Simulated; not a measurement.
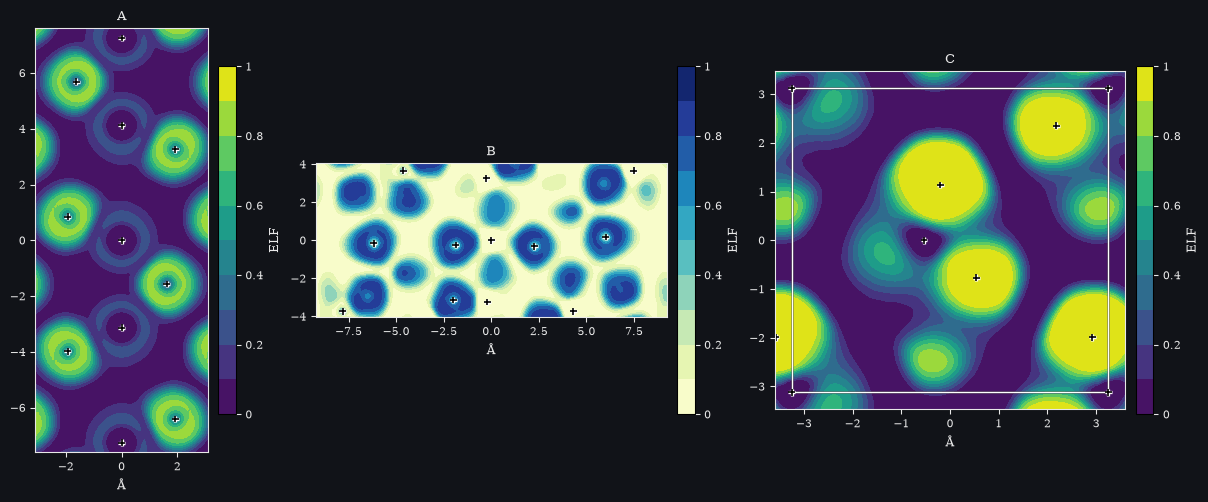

The electron localisation function of 3 systems, each on a plane through atoms (crosses mark nuclei in the plane).

Method: DFT, PBE, plane-wave PAW, default files, scalar-relativistic.

System 1: BH$_{3}$, the (100) plane of the conventional cell. Space group P2₁/c.

```cif
data_structure
_symmetry_space_group_name_H-M 'P 1'
_symmetry_Int_Tables_number 1
_cell_length_a 4.4043
_cell_length_b 6.5007
_cell_length_c 6.2445
_cell_angle_alpha 90.000
_cell_angle_beta 117.395
_cell_angle_gamma 90.000
_cell_volume 158.74
loop_
_atom_site_label
_atom_site_type_symbol
_atom_site_fract_x
_atom_site_fract_y
_atom_site_fract_z
_atom_site_occupancy
B1 B 0.64155 0.54097 0.64500 1
B2 B 0.35845 0.04097 0.85500 1
B3 B 0.35845 0.45903 0.35500 1
B4 B 0.64155 0.95903 0.14500 1
H1 H 0.59541 0.49018 0.81166 1
H2 H 0.40459 0.99018 0.68834 1
H3 H 0.40459 0.50982 0.18834 1
H4 H 0.59541 0.00982 0.31166 1
H5 H 0.35804 0.62389 0.47780 1
H6 H 0.64196 0.12389 0.02220 1
H7 H 0.64196 0.37611 0.52220 1
H8 H 0.35804 0.87611 0.97780 1
H9 H 0.87806 0.64754 0.67317 1
H10 H 0.12194 0.14754 0.82683 1
H11 H 0.12194 0.35246 0.32683 1
H12 H 0.87806 0.85246 0.17317 1
```

System 2: Al$_{10}$Si$_{2}$O$_{19}$, the (111) plane of the conventional cell. Space group Pm; a structure from a database of computed crystals, not necessarily the ambient phase.

System 3: In$_{2}$O$_{3}$, the (010) plane of the conventional cell. Space group R-3c; computed pressure about 8 GPa in this cell.

```
In O
1.0
     5.48700    0.00000    0.00000
    -2.74350    4.75188    0.00000
     0.00000    0.00000   14.51000
In O
12 18
Direct
  0.66667 0.33333 0.19124
  0.33333 0.66667 0.52458
  0.00000 0.00000 0.85791
  0.33333 0.66667 0.30876
  0.00000 0.00000 0.64209
  0.66667 0.33333 0.97542
  0.00000 0.00000 0.14209
  0.66667 0.33333 0.47542
  0.33333 0.66667 0.80876
  0.33333 0.66667 0.02458
  0.00000 0.00000 0.35791
  0.66667 0.33333 0.69124
  0.96260 0.33333 0.08333
  0.62926 0.66667 0.41667
  0.29593 0.00000 0.75000
  0.66667 0.62926 0.08333
  0.33333 0.96260 0.41667
  0.00000 0.29593 0.75000
  0.37074 0.03740 0.08333
  0.03740 0.37074 0.41667
  0.70407 0.70407 0.75000
  0.70407 0.00000 0.25000
  0.37074 0.33333 0.58333
  0.03740 0.66667 0.91667
  0.00000 0.70407 0.25000
  0.66667 0.03740 0.58333
  0.33333 0.37074 0.91667
  0.29593 0.29593 0.25000
  0.96260 0.62926 0.58333
  0.62926 0.96260 0.91667
```

Match each panel to its system.

Answer. Panel A is system 3, In$_{2}$O$_{3}$: the plane holds In and O. In–O (2.12 Å): the ELF peaks at about 0.80 in the valence shell of O, 0.6 Å from its nucleus, and is about 0.15 at the midpoint; no localised pair shows between them. Panel B is system 2, Al$_{10}$Si$_{2}$O$_{19}$: the plane holds Al, Si and O. Panel C is system 1, BH$_{3}$: the plane holds B and H. B–H (1.19 Å): the ELF is about 1 at the midpoint; an ordinary covalent bond to hydrogen.

Cost: 3 timed runs behind this (inputs of 10 to 31 atoms) needed 17 s to 2.7 min of wall time each, on one thread of Arm Neoverse V2. Launch command of the longest: `dft run input.yaml --threads 1 --pin off --max-ram 2560MiB --backend cpu --events-out ev --progress --plain --runs-dir out`. The hosts were shared with other jobs. The program was a development build.
